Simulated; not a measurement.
**HfO2: density, localisation and related maps**

Input file:

```
crystal:
  lattice:
    - [5.21946336, 0.0, 0.0]
    - [0.0, 5.00476369, 0.0]
    - [0.0, 0.0, 5.03268505]
  atoms:
    - { symbol: Hf, position: [0.966994, 0.73252082, 0.74144035] }
    - { symbol: Hf, position: [0.533006, 0.73252082, 0.24144035] }
    - { symbol: Hf, position: [0.466994, 0.26747918, 0.74144035] }
    - { symbol: Hf, position: [0.033006, 0.26747918, 0.24144035] }
    - { symbol: O, position: [0.63212745, 0.9286454, 0.87926726] }
    - { symbol: O, position: [0.86787255, 0.9286454, 0.37926726] }
    - { symbol: O, position: [0.23394852, 0.53988305, 0.49229239] }
    - { symbol: O, position: [0.26605148, 0.53988305, 0.99229239] }
    - { symbol: O, position: [0.76605148, 0.46011695, 0.99229239] }
    - { symbol: O, position: [0.73394852, 0.46011695, 0.49229239] }
    - { symbol: O, position: [0.13212745, 0.0713546, 0.87926726] }
    - { symbol: O, position: [0.36787255, 0.0713546, 0.37926726] }
hamiltonian:
  xc: pbe
  pseudopotentials: { kind: paw }
kpoints:
  mp_grid: { grid: [4, 5, 4] }
scf:
  occupations: { method: fermi_dirac, width: 0.05 }
output:
  forces: true
  stress: true
  eigenvalues: true
  write_density: true
  write_potential: true
  elf: true
  volumetric_format: npy
relax:
  f_tol: 0.01
  max_steps: 40
  cell: { stress_tol: 0.05, p_target: 2.0 }
```

Command:

```sh
dft run input.yaml --threads 4 --pin off --max-ram 11264MiB --backend cpu --events-out ev --progress --plain --runs-dir out
```

Below, planes, directions and counts refer to the conventional cell (a = 5.27 Å, b = 5.05 Å, c = 5.08 Å, α = 90.00°, β = 90.00°, γ = 90.00°).

The fields are those of the run's last geometry, not of the input's.

Space group Pca2₁; a cell that goes back to a database of computed crystals (as listed there, or changed since), not necessarily the ambient phase; computed pressure about 2 GPa in this cell.

Method: Kohn-Sham DFT of a periodic cell, PBE, built-in PAW.

Core electrons are frozen (PAW), and the valence fields are smoothed inside the atomic spheres.

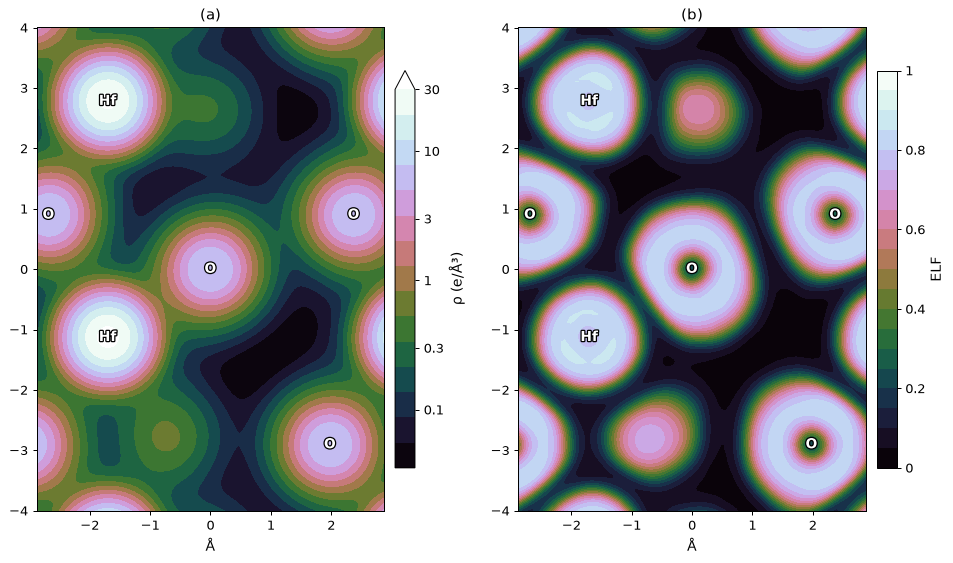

Figure 1. (a) valence charge density (pseudo); (b) ELF on the (101̄) plane of the conventional cell.

What does the map show?

Answer. The section cuts through Hf and O sites.
Atoms just off the plane (O, 0.9 Å away) can leave unmarked features too.
Hf–O (2.04 Å): the density is about 0.87 e/Å³ at the midpoint; the ELF peaks at about 0.85 in the valence shell of O, 0.6 Å from its nucleus, and drops to about 0.20 between the two atoms; no shared electron pair shows on this line.
Hf–O (2.13 Å): the density is about 0.69 e/Å³ at the midpoint; the ELF peaks at about 0.85 in the valence shell of O, 0.6 Å from its nucleus, and drops to about 0.20 between the two atoms; no shared electron pair shows on this line.
Hf–O (2.26 Å): the density is about 0.48 e/Å³ at the midpoint; the ELF peaks at about 0.85 in the valence shell of O, 0.6 Å from its nucleus, and drops to about 0.15 between the two atoms: no localised pair shows between them.
Between the atoms the lowest density in this plane is 0.04 e/Å³.
The features right at Hf lie inside the PAW spheres, where the map follows smoothed inner orbitals and isn't to be read closely.

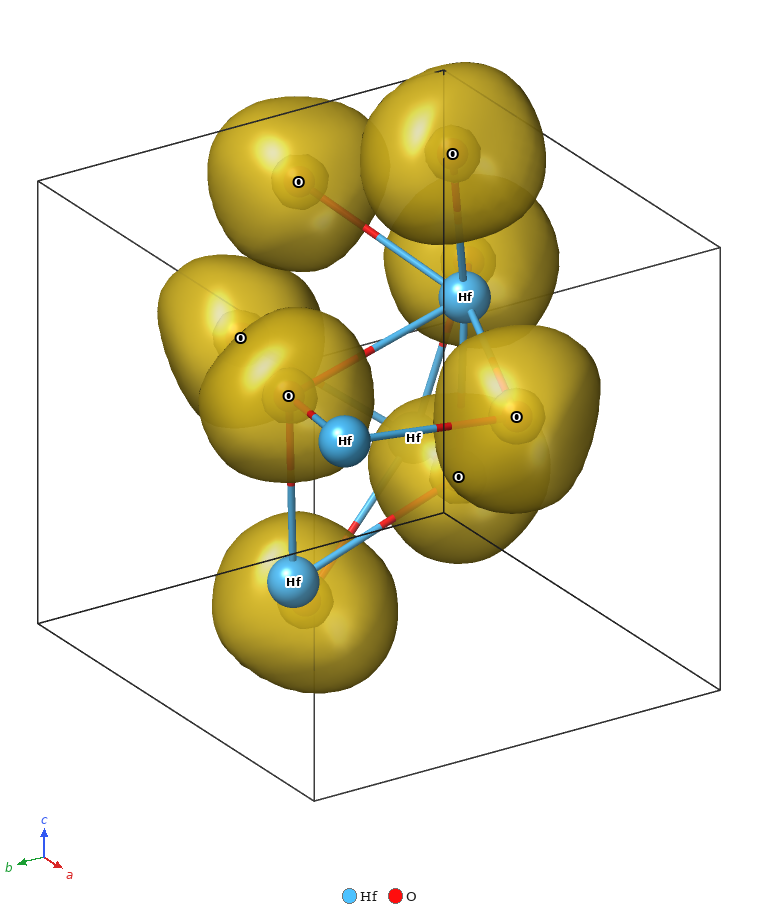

Figure 2. Isosurface of the electron localisation function at 0.6 (yellow), seen at an oblique angle. Core shells and regions of very low density are left out. Sticks mark near contacts.

Where are the electrons localised?

Answer. The ELF exceeds this value in eight regions wrapped around O (the valence shell of each), counted in one cell of 12 atoms. Any copies at cell faces, edges or corners count once.

Does the calculation give a band gap?

Answer. It is gapped, with a Kohn–Sham gap of 4.4 eV on the k-point mesh, an upper bound to the gap of this method.

Timing: a run of the PBE cell relaxation behind this (12 atoms in its input) took 2 min on 4 threads of Arm Neoverse V1, with a peak memory of 0.71 GiB. The host was shared with other jobs. The program was a development build.
